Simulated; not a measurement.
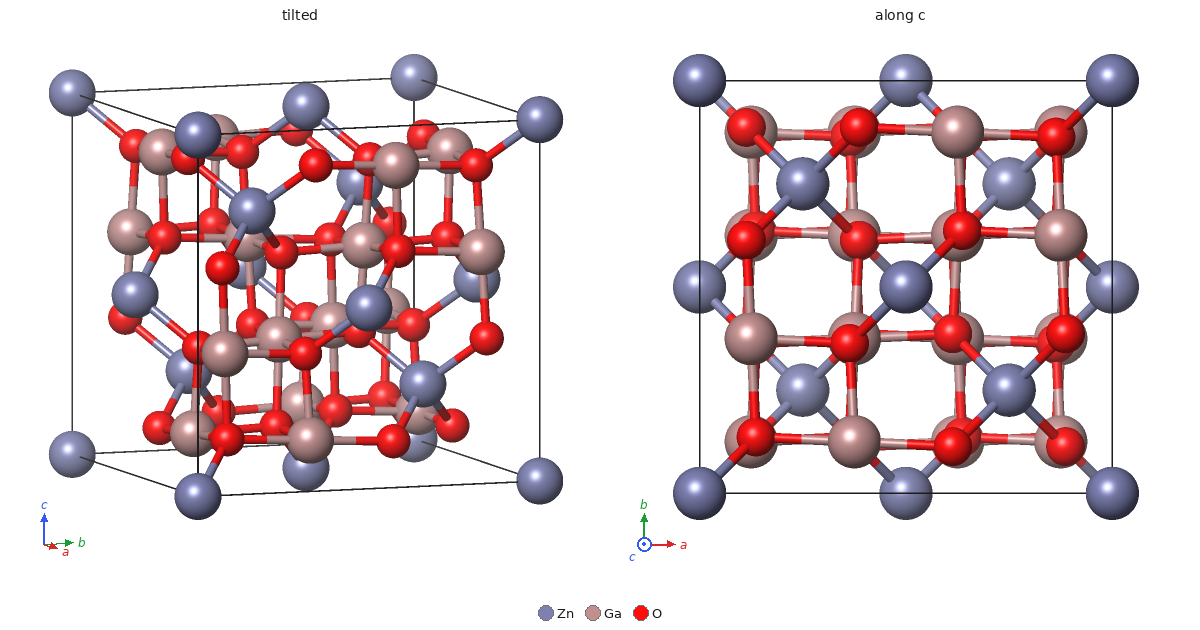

A ball-and-stick picture of a crystal structure, seen slightly off an axis and along the c axis. The frame is the conventional unit cell; atoms at its boundary are shown with their periodic copies.

ZnGa$_{2}$O$_{4}$, spinel, space group Fd-3m (No. 227), a = 8.328 Å, b = 8.328 Å, c = 8.328 Å, α = 90.00°, β = 90.00°, γ = 90.00°. The cell started as a structure listed in the Materials Project. Earlier steps of the study may have refined or changed the cell and positions. It was run through an electronic-structure code as a DFT input.

This one geometry was computed with an electronic-structure code (DFT, plane waves, PAW) at five levels of theory: r2SCAN, HSE06, PBE with spin-orbit coupling, PBE and PBE0. It was relaxed beforehand with r2SCAN.

Which level gives the highest pressure at this volume, and what does that say about its equilibrium volume?

Highest: PBE with spin-orbit coupling (8.3 GPa) and PBE (8.3 GPa), which points to the largest equilibrium volume. Lowest, with the smallest volume: r2SCAN (0.0 GPa), HSE06 (0.4 GPa) and PBE0 (0.2 GPa). Levels within 0.5 GPa of each other can't be told apart.

How does the band gap change with the level of theory?

PBE with spin-orbit coupling: a gap of 2.63 eV, indirect; PBE: a gap of 2.63 eV, indirect; r2SCAN: a gap of 3.24 eV, indirect; HSE06: a gap of 4.40 eV, indirect; PBE0: a gap of 5.11 eV, indirect.

Collect the results in a table.

| level | cutoff (eV) | k-mesh of the run's cell | gap (eV) | pressure (GPa) |
| --- | --- | --- | --- | --- |
| r2SCAN | 500 | 6×6×6 | 3.24 | 0.0 |
| HSE06 | 420 | 4×4×4 | 4.40 | 0.4 |
| PBE with spin-orbit coupling | 420 | 6×6×6 | 2.63 | 8.3 |
| PBE | 420 | 6×6×6 | 2.63 | 8.3 |
| PBE0 | 420 | 4×4×4 | 5.11 | 0.2 |

Gaps are taken on the k-mesh, the band path or extra points of each run.

Cost: 5 timed runs behind this (inputs of 14 atoms) took 3 s to 1.8 min of wall time each (median 15 s), on one NVIDIA H100 GPU, with 2 threads of AMD EPYC 7R13 (Zen 3). Of these: PBE band structure, 3 s; r2SCAN single point, 7.7 s; HSE06 single point, 1.8 min; PBE0 single point, 1.8 min. This isn't a like-for-like benchmark. The hosts were shared, so the times are rough. The program was a development build.
